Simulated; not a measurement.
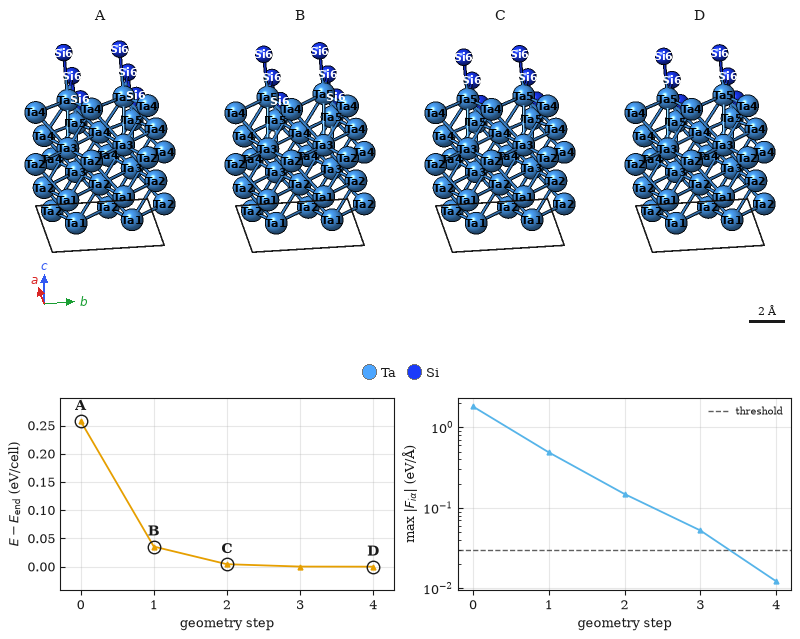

Frames of a constrained relaxation of a slab of composition Ta5Si (cut from the Im-3m phase), marked on the history of the run. A ball-and-stick model of the 2 × 2 repeat of the cell, outlined in the plane, without the vacuum, seen from a free direction.

Case: Si put at a bridge Ta-Ta site. The slab is the (1 0 0) face of Ta with Si on it. 2 atoms are held fixed.

Computed with DFT PBEsol, scalar-relativistic, plane waves, PAW.

Input
```yaml
crystal:
  lattice:
    - [3.2805195246, 0.0, 0.0]
    - [0.0, 3.2805195246, 0.0]
    - [0.0, 0.0, 25.5610390493]
  atoms:
    - { symbol: Ta, position: [0.5, 0.5, 0.3325373427] }
    - { symbol: Ta, position: [0.0, 0.0, 0.3967076512] }
    - { symbol: Ta, position: [0.5, 0.5, 0.4611411122] }
    - { symbol: Ta, position: [0.0, 0.0, 0.5263369554] }
    - { symbol: Ta, position: [0.5, 0.5, 0.5815099114] }
    - { symbol: Si, position: [0.0, 0.5, 0.6714906041] }
basis:
  ecutwfc: 420
kpoints:
  mp_grid: { grid: [9, 9, 1] }
hamiltonian:
  xc: pbesol
scf:
  occupations: { method: gaussian, width: 0.1 }
output:
  forces: true
  eigenvalues: true
  write_density: true
  write_potential: true
  elf: true
  volumetric_format: npy
relax:
  adjacent_minimum: "off"
  f_tol: 0.03
  max_steps: 70
  constraints: [{ sites: [0, 1] }]
efield:
  axis: 3
  dipole_correction: true
  ramp_width: 0.04
```

Run as
```bash
dft run input.yaml --threads 1 --pin off --max-ram 2560MiB --backend cpu --events-out ev --progress --plain --runs-dir out
```

Describe the path.

The atom that moves furthest is Si6 (0.25 Å along the normal (−c)). By element the largest moves are Si 0.25 Å, Ta 0.11 Å. The cell doesn't change. Some distances before and after: Ta5–Si6 2.825 → 2.547 Å, Ta3–Ta5 3.077 → 3.193 Å, Ta4–Ta5 2.715 → 2.779 Å, Ta2–Ta4 3.313 → 3.298 Å. Among the angles between lasting bonds that change: Ta5–Si6–Ta5 71.0° → 80.2°. The energy falls by 0.258 eV per cell of the calculation in 4 geometry steps. The largest force component left free by the constraints goes from 1.8 to 0.012 eV/Å. From step 0 to 1: Ta5 moves most (0.19 Å), energy −0.222 eV per cell of the calculation. From step 1 to 2: Si6 moves most (0.19 Å), energy −31.2 meV per cell of the calculation. From step 2 to 4: Si6 moves most (0.05 Å), energy −4.4 meV per cell of the calculation.

Limits of the set-up: the periodic images lie only 3.3 Å apart, so the values are limited by the cell's size.

Time and hardware: the PBEsol relaxation behind this (6 atoms in its input) needed 2.2 min of wall time on one thread of Arm Neoverse V2, with a peak memory of 0.56 GiB. The host was shared, so the time is rough. The program was a development build.
